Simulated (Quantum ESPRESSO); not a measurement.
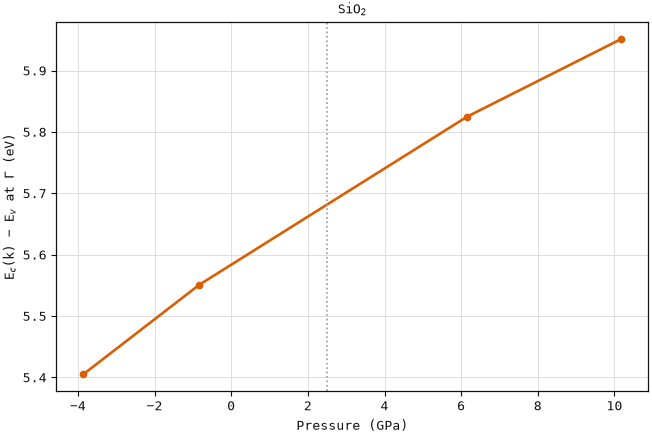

Lowest conduction level at Γ, counted from the valence-band top at Γ. One run is left out (dotted line).

System: SiO₂, space group Fddd (No. 70), 12 atoms in the primitive cell. The cell is scaled at fixed shape and fractional positions. At 13.93 Å³/atom, a = 8.80 Å, b = 7.78 Å, c = 5.31 Å, α = 82.15°, β = 61.16°, γ = 36.69°. Method: PBE, SG15 PBE 1.2, no spin polarisation, no spin-orbit coupling, 5×5×5 k mesh, 1197 eV cutoff, Fermi-Dirac smearing of 0.05 eV (Quantum ESPRESSO 7.5).

| pressure | Γ (eV) | volume (Å³/atom) |
| --- | --- | --- |
| −3.9 GPa | 5.41 | 14.48 |
| −0.8 GPa | 5.55 | 14.20 |
| 6.2 GPa | 5.82 | 13.66 |
| 10.2 GPa | 5.95 | 13.38 |

Q: Estimate the values at 2.5 GPa.

A: A fit through the other points gives 5.69 eV at Γ (a parabola). The run itself gives 5.69 eV, within 0.01 eV of the estimate.

Q: What is the pressure coefficient?

A: A straight line through the points has a slope of +39 at Γ (meV per GPa).

LDA, GGA and most meta-GGA functionals understate gaps. The usual form of SiO2 is α-quartz. A mesh with an odd division misses points of the zone boundary, where a smaller gap can lie.

Time and hardware: 5 timed runs behind this (PBE single point; inputs of 12 atoms) needed 4.2 to 5.5 min of wall time each (median 4.5 min), on 2 MPI ranks of Arm Neoverse V2. Launch command: `OMP_NUM_THREADS=1 mpirun -n 2 pw.x -nk 2 -in pw.in > pw.out`. The hosts were shared with other jobs.
